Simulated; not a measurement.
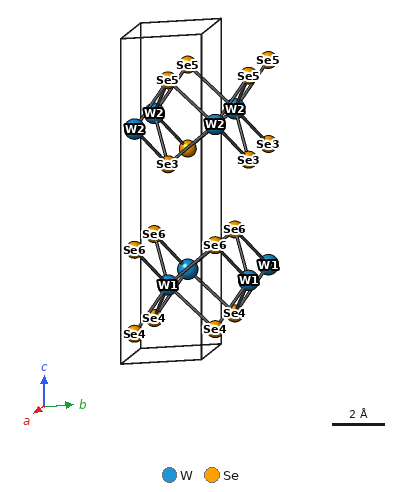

*The input geometry (ball-and-stick view of the cell of the calculation, repeated 2 × 2 × 1, seen slightly off an axis; atoms are numbered from 1 in the order of the input).*

Near neighbours in the crystal (not all of them lie inside the picture): W has 6 Se at 2.53 Å; Se has 3 W at 2.53 Å.

Run report: WSe₂, band-structure calculation (part 1 of 2)

System: WSe₂ (P6₃/mmc, 6 atoms in the cell).
Method: DFT, PBEsol, PAW with the program's default frozen-core files, scalar-relativistic, no spin polarisation.

The structure derives from an entry of the Crystallography Open Database. It belongs to a series of runs on one base structure; here: PAW files in place of LAPW. Figures and captions count atoms from 1; the log counts them from 0 in places.

### The program's output
```
W: output.efg is read without spin–orbit coupling, which moves field gradients at and beside such atoms by some per cent and up to a factor of two; PAW files take it under magnetization.noncollinear and magnetization.spin_orbit
Engine: dft, x86_64-unknown-linux-gnu
Pseudopotentials: kind: paw
Pseudopotential: W, paw, valence charge 14, recommended cutoff 420 eV (normal), W.paw
Pseudopotential: Se, paw, valence charge 16, recommended cutoff 420 eV (normal), Se.paw
Functional definition: PBEsol
  exchange = pbesol_x
  correlation = pbesol_c
Crystal: 6 atoms, lattice volume = 121.580 Å³
Basis set: ecut = 420 eV, 2419 PW (Γ), exchange–correlation on 48×48×180 points (8 copies of the dense FFT grid, shifted against one another)
Bands: 56, of which v1, the nominal top of the filled ones, is band 46 counted from 1 (45 counted from 0)
Symmetry: 24 space group operations
Space group: P63/mmc (ITA 194), of the structure as read, at distance tolerance 5.0e-5 Å
k-points: 32 of 363
Non-local potential: W, projectors of the file, l = 0: 3, l = 1: 2, l = 2: 2, l = 3: 1
Non-local potential: Se, projectors of the file, l = 0: 2, l = 1: 2, l = 2: 3, l = 3: 1
PAW form: soft (Blöchl's): semilocal exchange-correlation on the pseudo side does not see the compensation charge
PAW frozen core: W, regenerated for the run's functional, and the local potential with it (the file was generated under x = pbe(κ = 0.804, μ = 0.2195149727645171), c = pbe(β = 0.06672455060314922))
PAW frozen core: Se, regenerated for the run's functional, and the local potential with it (the file was generated under x = pbe(κ = 0.804, μ = 0.2195149727645171), c = pbe(β = 0.06672455060314922))
PAW one-centre angular grid: W, 590 points (default); XC on 64 Gauss nodes
PAW one-centre angular grid: Se, 590 points (default); XC on 64 Gauss nodes
Initial density: superposition of atomic densities (neutral atoms: chi_scale 0, normalization atom), corrected by the library's trained network
Initial wavefunctions: pseudopotential atomic-orbital guess
Functional: x = pbesol(κ = 0.804, μ = 0.12345679012345678), c = pbesol(β = 0.046)
SCF iter   1: F=—  HF=-42213.517512 eV  |F-HF|=—  |Δ(HF+E_count)|=         —  Δρ=4.85e-3  dr2=1.57e-2  ethr=1.77e-3  ⟨swp⟩=5.9  Hψ=6333  notcnv=0
preconditioner: auto → Resta (q_TF=auto, 2.604 Å⁻¹)  ε∞=6.1  [insulator: Δε(μ)=0.912 eV  Ē_g=8.961 eV  σ=0.080 eV  W_gap=0.99  n_scr=40 (ndim 8)  ℏωp=20.2 eV  f_vac=0.044  D(μ)=0.00/eV (n_scr^D=0)  ε∞_Penn≈6.1]
SCF iter   2: F=—  HF=-42213.520791 eV  |F-HF|=—  |Δ(HF+E_count)|=   3.28e-3  Δρ=2.68e-3  dr2=3.14e-3  ethr=1.71e-5  ⟨swp⟩=2.9  Hψ=3657  notcnv=0
SCF iter   3: F=—  HF=-42213.522580 eV  |F-HF|=—  |Δ(HF+E_count)|=   1.79e-3  Δρ=1.35e-3  dr2=8.56e-4  ethr=3.42e-6  ⟨swp⟩=1.7  Hψ=1815  notcnv=0
SCF iter   4: F=—  HF=-42213.523281 eV  |F-HF|=—  |Δ(HF+E_count)|=   7.01e-4  Δρ=1.16e-4  dr2=4.22e-5  ethr=9.31e-7  ⟨swp⟩=2.0  Hψ=2327  notcnv=0
SCF iter   5: F=—  HF=-42213.523294 eV  |F-HF|=—  |Δ(HF+E_count)|=   1.33e-5  Δρ=5.95e-5  dr2=7.61e-6  ethr=4.59e-8  ⟨swp⟩=2.3  Hψ=3088  notcnv=0
SCF iter   6: F=—  HF=-42213.523299 eV  |F-HF|=—  |Δ(HF+E_count)|=   5.00e-6  Δρ=1.57e-5  dr2=3.43e-7  ethr=8.27e-9  ⟨swp⟩=2.8  Hψ=3171  notcnv=0
SCF iter   7: F=-42213.523300 eV  HF=-42213.523300 eV  |F-HF|=1.25e-8  |Δ(HF+E_count)|=   2.82e-7  Δρ=4.17e-6  dr2=2.96e-8  ethr=1.09e-10  ⟨swp⟩=12.8  Hψ=12753  notcnv=0
SCF 1 converged in 7 iterations: F = -42213.523300 eV  dr2 = 2.96e-8
  greatest PAW one-centre occupation: 1.000 electrons in one spin orbital (limit 2), on the Se atom at site 5 (counted from 0), in its partial waves of l = 2
```

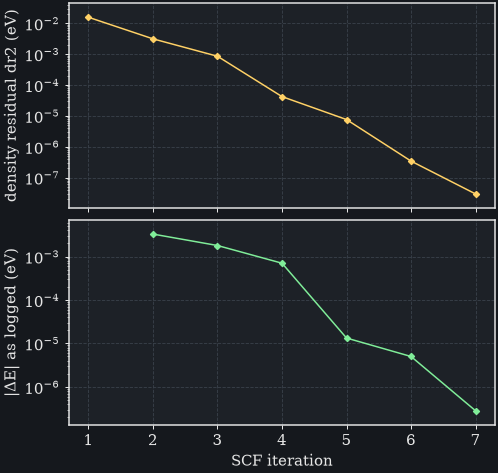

*Convergence of the self-consistent field: density residual dr2 and size of the energy change against the SCF iteration.*

The residual falls at every step.

```
NSCF: frozen V_eff on 113 k-points
SCF converged after 7 iterations
Free energy (F): -42213.523300 eV
Harris-Foulkes:  -42213.523300 eV  (|F-HF|=1.25e-8)
Internal energy: -42213.523182 eV  (E = F + TS)
E sigma→0 (E₀):  -42213.523241 eV
Entropy (-TS):   -0.000117 eV (-0.020 meV/atom)
Fermi energy:    13.226735 eV
--- Per-component energies (eV) ---
  E_band       = -1696.931461
  E_kinetic    = 1378.557836
  E_local      = -11442.836281  (includes V_loc(G=0)·N_el)
  E_nonlocal   = -2361.898052
  E_hartree    = 5493.441504
  E_xc         = -945.685256
  E_vxc        = -872.224820  (∫ρ·V_xc dr)
  E_paw        = -24344.729676  (= ΣΔE_a)
  E_vpaw       = 614.590028  (= ΣTr[D̂ρ^β])
  E_aug_tail   = -0.002496  (compensation charges beyond the density's cutoff)
  E_ewald      = -9994.848148
  E_core_change = 4.477386  (= ΣΔE_core)
  E_smearing   = -0.000117  (= −TS)
  E_closure    = 0.000000  (closes the sum)
  Σ components = -42213.523300   (vs F -42213.523300, Δ=0.00e0)
--- Forces (eV/Å), atoms counted from 1 ---
  atom   1  W     -0.00000000    -0.00000000    -0.00000000
  atom   2  W      0.00000000     0.00000000     0.00000000
  atom   3  Se    -0.00000000    -0.00000000     0.12958713
  atom   4  Se     0.00000000     0.00000000     0.12958713
  atom   5  Se    -0.00000000    -0.00000000    -0.12958713
  atom   6  Se     0.00000000     0.00000000    -0.12958713
  max |Σ_I F_I| component: 1.62e-17 eV/Å
--- Stress (GPa, compression-positive) ---
       -1.605645       0.000000      -0.000000
        0.000000      -1.605645      -0.000000
       -0.000000      -0.000000      -0.529149
  P = ⅓ Tr σ = -1.2468 GPa (-12.468 kbar)
--- PAW observables at the nuclei: V_zz in 10²¹ V/m², potentials from the cell's mean, atoms counted from 1 ---
  atom   1  W  V_zz =   -16.908779   η = 0.0000   by run symmetry: allowed
            electrostatic potential = -14807.084742 V   contact ρ = 8810842.248795 e/Å³
  atom   2  W  V_zz =   -16.908779   η = 0.0000   by run symmetry: allowed
            electrostatic potential = -14807.084742 V   contact ρ = 8810842.248795 e/Å³
  atom   3  Se V_zz =    -7.634386   η = 0.0000   by run symmetry: allowed
            electrostatic potential = -4715.484073 V   contact ρ = 262402.662724 e/Å³
  atom   4  Se V_zz =    -7.634386   η = 0.0000   by run symmetry: allowed
            electrostatic potential = -4715.484073 V   contact ρ = 262402.662724 e/Å³
  atom   5  Se V_zz =    -7.634386   η = 0.0000   by run symmetry: allowed
            electrostatic potential = -4715.484073 V   contact ρ = 262402.662724 e/Å³
  atom   6  Se V_zz =    -7.634386   η = 0.0000   by run symmetry: allowed
            electrostatic potential = -4715.484073 V   contact ρ = 262402.662724 e/Å³
--- Band table (eV; the first three rows and the last of 32) ---
  k-point 0: bands = ["-61.4098", "-61.4098", "-35.0579", "-35.0579", "-35.0578", "-35.0578", "-35.0573", "-35.0573", "-35.0573", "-35.0573", "-35.0297", "-35.0297", "-35.0294", "-35.0294", "-35.0285", "-35.0285", "-35.0282", "-35.0282", "-35.0180", "-35.0177", "-35.0159", "-35.0156", "-25.6945", "-25.6945", "-25.5586", "-25.5586", "-25.5586", "-25.5586", "-2.4775", "-2.2245", "-1.2962", "-0.8714", "5.6552", "6.7745", "9.1640", "10.1364", "10.1364", "10.1535", "10.1535", "11.2599", "11.2599", "11.3149", "11.3149", "11.6845", "11.7653", "12.8121", "15.4517", "15.4517", "15.5020", "15.5020", "15.5521", "15.5521", "15.7634", "15.7634", "17.2243", "17.9176"]
  k-point 1: bands = ["-61.4098", "-61.4098", "-35.0579", "-35.0579", "-35.0579", "-35.0579", "-35.0573", "-35.0573", "-35.0573", "-35.0573", "-35.0296", "-35.0296", "-35.0295", "-35.0295", "-35.0284", "-35.0284", "-35.0283", "-35.0283", "-35.0180", "-35.0178", "-35.0158", "-35.0156", "-25.6945", "-25.6945", "-25.5586", "-25.5586", "-25.5586", "-25.5586", "-2.4267", "-2.3038", "-1.1759", "-0.9672", "5.8746", "6.4083", "9.7020", "10.1406", "10.1406", "10.1491", "10.1491", "10.7377", "11.2736", "11.2736", "11.3011", "11.3011", "12.3980", "12.7230", "15.4531", "15.4531", "15.4685", "15.4685", "15.6254", "15.6254", "15.7213", "15.7213", "17.4191", "17.7662"]
  k-point 2: bands = ["-61.4090", "-61.4090", "-35.0578", "-35.0578", "-35.0575", "-35.0575", "-35.0574", "-35.0573", "-35.0570", "-35.0569", "-35.0297", "-35.0297", "-35.0295", "-35.0295", "-35.0287", "-35.0286", "-35.0284", "-35.0283", "-35.0179", "-35.0176", "-35.0157", "-35.0154", "-25.6906", "-25.6906", "-25.5776", "-25.5776", "-25.5630", "-25.5630", "-2.3520", "-2.1000", "-1.2268", "-0.8146", "5.8165", "6.9341", "9.0465", "9.7543", "9.7856", "10.2536", "10.2793", "10.7024", "11.0452", "11.1082", "11.2372", "11.7146", "11.9643", "12.6059", "15.1387", "15.2096", "15.2770", "15.3539", "15.3731", "15.6178", "15.6385", "15.7446", "17.9509", "18.5246"]
  k-point 31: bands = ["-61.3983", "-61.3983", "-35.0564", "-35.0564", "-35.0553", "-35.0553", "-35.0544", "-35.0544", "-35.0544", "-35.0544", "-35.0315", "-35.0313", "-35.0306", "-35.0305", "-35.0296", "-35.0295", "-35.0295", "-35.0294", "-35.0157", "-35.0157", "-35.0132", "-35.0132", "-25.7468", "-25.7468", "-25.6940", "-25.6940", "-25.6395", "-25.6395", "-0.0757", "-0.0560", "0.0475", "0.0665", "6.9379", "6.9840", "7.0519", "7.1307", "8.2292", "8.2451", "8.5640", "8.6476", "9.2493", "9.3426", "10.1182", "10.2493", "12.3100", "12.4385", "14.2510", "14.2574", "14.9870", "15.5462", "15.8268", "15.9403", "17.0557", "17.3052", "18.4422", "18.6888"]
--- Löwdin populations: 6 sites ---
  site symbol       q [e]
     0      W     13.6306
     1      W     13.6306
     2     Se     16.0815
     3     Se     16.0815
     4     Se     16.0815
     5     Se     16.0815
  spilling = 0.004489 (of n_electrons = 92.000000)
--- Bader charges: 6 sites ---
  site symbol  charge [e]  shift [e]
     0      W      1.0417     0.0023
     1      W      1.0417     0.0023
     2     Se     -0.5209     0.0012
     3     Se     -0.5209     0.0012
     4     Se     -0.5209     0.0012
     5     Se     -0.5209     0.0012
  estimated error of the sums over rays = 7.4e-4 e
```

### File dos.tsv
```
# E-E_F[eV]	g_bin_mean(E)[states/eV]	N(E)
# format = dft-dos/2
# fermi_ev = 13.226735
# fermi_mp_grid = 11 11 3
# fermi_mp_shift = 0 0 0
# g_bin_mean(E): the states in a bin one row spacing wide, centred on E, divided by that spacing. States that the method places at a single energy (under output.dos.method: tetrahedron, those of a tetrahedron whose four corners have one energy) are counted whole in the row whose bin holds that energy (on the edge of two bins, in the lower row). The sum of g_bin_mean over a run of rows, times the row spacing, is the number of states from half a spacing under the first of them to half a spacing over the last (a plain sum, not the trapezoid rule).
-14.000000	4.036778e0	5.850709e1
-13.800000	4.995145e0	5.938407e1
-13.600000	7.286256e0	6.062217e1
-13.400000	8.794149e0	6.218223e1
-13.200000	4.297853e0	6.381576e1
-13.000000	0.000000e0	6.400000e1
-12.800000	0.000000e0	6.400000e1
-12.600000	0.000000e0	6.400000e1
-12.400000	0.000000e0	6.400000e1
-12.200000	0.000000e0	6.400000e1
-12.000000	0.000000e0	6.400000e1
-11.800000	0.000000e0	6.400000e1
-11.600000	0.000000e0	6.400000e1
-11.400000	0.000000e0	6.400000e1
-11.200000	0.000000e0	6.400000e1
-11.000000	0.000000e0	6.400000e1
-10.800000	0.000000e0	6.400000e1
-10.600000	0.000000e0	6.400000e1
-10.400000	0.000000e0	6.400000e1
-10.200000	0.000000e0	6.400000e1
-10.000000	0.000000e0	6.400000e1
-9.800000	0.000000e0	6.400000e1
-9.600000	0.000000e0	6.400000e1
-9.400000	0.000000e0	6.400000e1
-9.200000	0.000000e0	6.400000e1
-9.000000	0.000000e0	6.400000e1
-8.800000	0.000000e0	6.400000e1
-8.600000	0.000000e0	6.400000e1
-8.400000	0.000000e0	6.400000e1
-8.200000	0.000000e0	6.400000e1
-8.000000	0.000000e0	6.400000e1
-7.800000	0.000000e0	6.400000e1
-7.600000	3.562596e-3	6.400000e1
-7.400000	1.614430e-1	6.400979e1
-7.200000	8.279850e-1	6.407764e1
-7.000000	1.727135e0	6.432429e1
-6.800000	2.456207e0	6.477201e1
-6.600000	3.292436e0	6.534028e1
-6.400000	5.112133e0	6.612483e1
-6.200000	3.670918e0	6.716753e1
-6.000000	5.899492e0	6.791569e1
-5.800000	4.438044e0	6.913071e1
-5.600000	3.420516e0	6.986354e1
-5.400000	2.472430e0	7.048980e1
-5.200000	3.421446e0	7.096820e1
-5.000000	5.431902e0	7.198749e1
-4.800000	6.294839e0	7.294347e1
-4.600000	3.874992e0	7.420659e1
-4.400000	3.410226e0	7.484575e1
-4.200000	3.669021e0	7.553844e1
-4.000000	4.761820e0	7.631585e1
-3.800000	6.758864e0	7.756447e1
-3.600000	4.623848e0	7.873632e1
-3.400000	3.465727e0	7.949926e1
-3.200000	3.086300e0	8.015630e1
-3.000000	6.114138e0	8.101647e1
-2.800000	7.376901e0	8.236534e1
-2.600000	8.585023e0	8.399323e1
-2.400000	4.596236e0	8.537564e1
-2.200000	5.418306e0	8.629565e1
-2.000000	3.648976e0	8.727013e1
-1.800000	2.879908e0	8.785740e1
-1.600000	6.437163e0	8.863753e1
-1.400000	5.496988e0	9.006957e1
-1.200000	3.764052e0	9.098871e1
-1.000000	2.243232e0	9.157703e1
-0.800000	8.511566e-1	9.187669e1
-0.600000	2.965167e-1	9.197659e1
-0.400000	1.011981e-2	9.200000e1
-0.200000	0.000000e0	9.200000e1
0.000000	0.000000e0	9.200000e1
0.200000	0.000000e0	9.200000e1
0.400000	0.000000e0	9.200000e1
0.600000	1.823545e-1	9.200456e1
0.800000	1.403928e0	9.213526e1
1.000000	2.894259e0	9.254627e1
1.200000	3.480631e0	9.323719e1
1.400000	5.064055e0	9.404368e1
1.600000	7.700496e0	9.518774e1
1.800000	8.999404e0	9.710051e1
2.000000	9.647026e0	9.884988e1
2.200000	7.185583e0	1.007732e2
2.400000	4.062338e0	1.016922e2
2.600000	5.062845e0	1.026519e2
2.800000	3.804860e0	1.035932e2
3.000000	2.552152e0	1.041639e2
3.200000	2.787095e0	1.046790e2
3.400000	5.679529e0	1.055467e2
3.600000	2.967608e0	1.064148e2
3.800000	3.230943e0	1.070548e2
4.000000	2.622251e0	1.076097e2
4.200000	2.164321e0	1.080891e2
4.400000	1.350628e0	1.084567e2
4.600000	1.184624e0	1.086806e2
4.800000	1.521975e0	1.089484e2
5.000000	1.891729e0	1.092926e2
5.200000	1.987597e0	1.096943e2
5.400000	1.870731e0	1.100634e2
5.600000	1.625527e0	1.104293e2
5.800000	1.966060e0	1.107667e2
6.000000	1.947705e0	1.111781e2
6.200000	1.921715e0	1.115672e2
6.400000	1.034512e0	1.118633e2
6.600000	2.055174e-1	1.119959e2
6.800000	0.000000e0	1.120000e2
7.000000	0.000000e0	1.120000e2
7.200000	0.000000e0	1.120000e2
7.400000	0.000000e0	1.120000e2
7.600000	0.000000e0	1.120000e2
7.800000	0.000000e0	1.120000e2
8.000000	0.000000e0	1.120000e2
```

Run time: the run behind this (6 atoms in its input) took 26 s on 2 threads of Intel Xeon 6975P-C (Granite Rapids), with a peak memory of 0.74 GiB. Launch command: `dft run input.yaml --threads 2 --pin off --max-ram 8192MiB --backend cpu --events-out ev --progress --plain --runs-dir out`. The host was shared with other jobs. The program was a development build.
